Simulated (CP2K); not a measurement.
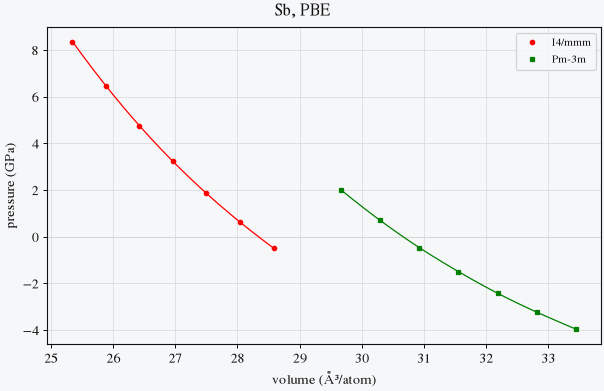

Plotted: pressure against volume, with one curve for each structure, for Sb.

Method: DFT in Gaussian orbitals with a plane-wave density, no spin polarisation; energies at scaled volumes of the given cell, shape and fractions fixed, counted from the fit's minimum, third-order Birch-Murnaghan fit (CP2K 2026.2). Level: PBE.

occupations Fermi–Dirac; smearing width 0.05 eV; potentials GTH PBE with UZH TZVP basis; density cutoff 6123 eV.

Settings that differ: I4/mmm: k mesh 12×12×12; Pm-3m: k mesh 8×8×8.

> Order the curves by fitted equilibrium volume, smallest first.

I4/mmm 28.335, Pm-3m 30.660 Å³/atom.

> Order the curves by fitted bulk modulus, smallest first.

Pm-3m 56.0, I4/mmm 57.8 GPa.

> For I4/mmm: read off the course of the pressure.

It falls from 8.36 GPa at volume 25.34 Å³/atom to −0.49 GPa at 28.58 Å³/atom, and changes sign near 28.34 Å³/atom.

> For Pm-3m: read off the course of the pressure.

It falls from 2.01 GPa at volume 29.66 Å³/atom to −3.97 GPa at 33.45 Å³/atom, and changes sign near 30.67 Å³/atom.

Caveats: the atomic fractions, and in a volume scan the shape, are frozen while scaling, which makes layered, chain and framework solids too stiff.

Run times: of two timed runs behind this (PBE equation of state), the shorter needed 31 s of wall time and the longer 1.7 min, on one thread of Intel Xeon 6975P-C (Granite Rapids) or Intel Xeon Platinum 8488C (Sapphire Rapids). The hosts were shared, so the times are rough.
